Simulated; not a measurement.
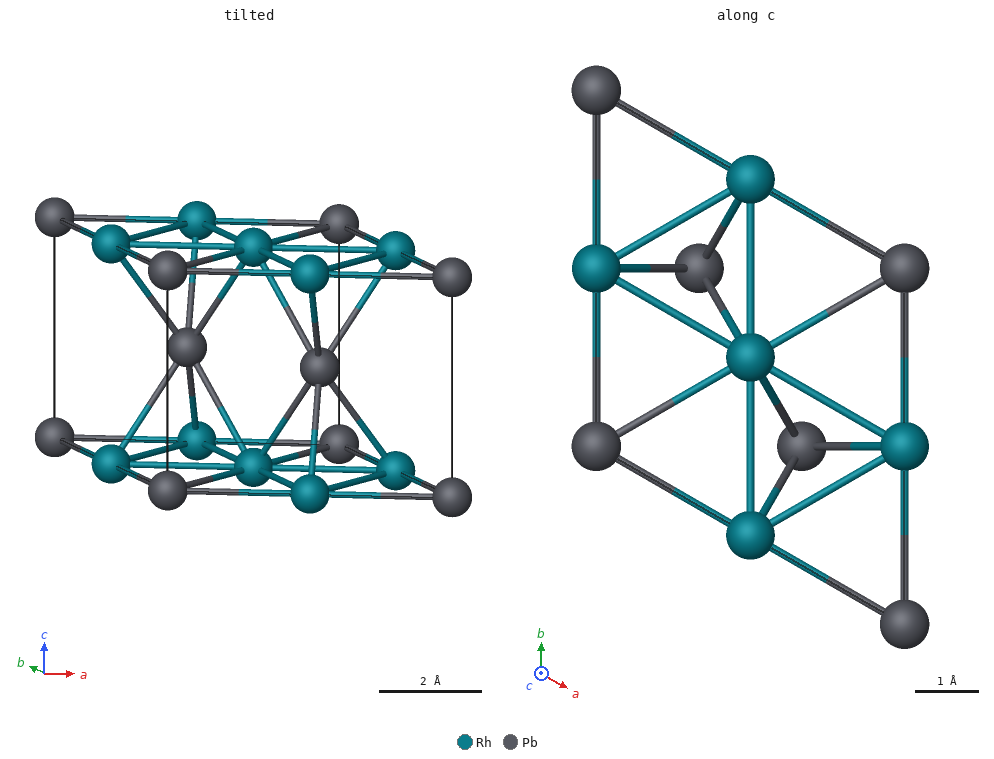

View slightly off an axis and along the c axis, drawn as a ball-and-stick model. Thin lines show the conventional unit cell, with boundary atoms drawn in all their periodic places. Cell: a = 5.66 Å, b = 5.66 Å, c = 4.44 Å, α = 90.00°, β = 90.00°, γ = 120.00°.

The structure was taken from a structure as deposited in the Crystallography Open Database. Earlier steps of the study, as a rule a relaxation of our own, may have changed the cell and positions, so they can lie some per cent off the listed ones. It went into a calculation with the program.

Characterise what is shown.

Answer. Its composition is RhPb. The atoms follow space group P6/mmm (No. 191); the Bravais lattice is primitive hexagonal. It has 6 atoms to the cell (3 Rh, 3 Pb). Each Rh has six Pb and four Rh (about 2.8 Å to Pb, 2.8 Å to Rh). The Pb atoms are each bonded to six Rh at about 2.8 Å. The bonds build a three-dimensional framework.

Level of theory and settings: DFT PBEsol, scalar-relativistic, plane waves, PAW, a plane-wave cutoff of 420 eV, a 6×6×8 k-point grid, Gaussian smearing of 0.1 eV, no spin polarisation.

Is the electronic structure metallic or gapped?

Answer. No gap: in this calculation bands cross the Fermi level.

How charged are the atoms, by the Bader scheme?

Answer. Rh -0.43 e; Pb +0.40 to +0.48 e.

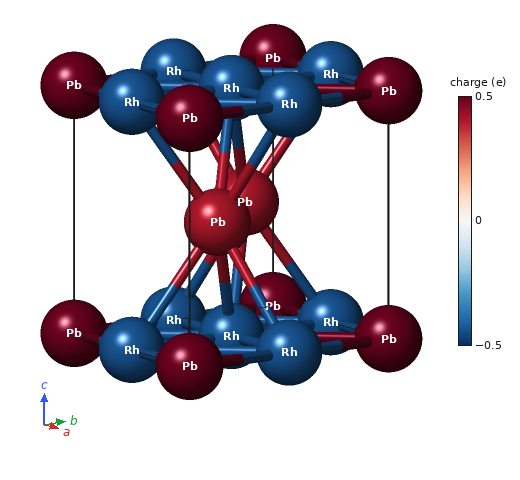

The atoms coloured by those charges. The run's cell of 6 atoms is drawn.

Is this an equilibrium geometry for the method given?

Answer. Yes. All forces vanish to within 0.01 eV/Å. The pressure is 0.0 GPa, close to zero.

A run of the PBEsol single point behind this (6 atoms in its input) took 47 s of wall time on 2 threads of Arm Neoverse V2, with a peak memory of 0.77 GiB. Command: `dft run input.yaml --threads 2 --pin off --max-ram 5120MiB --backend cpu --events-out ev --progress --plain --runs-dir out`. The host was shared, and the program was a development build.
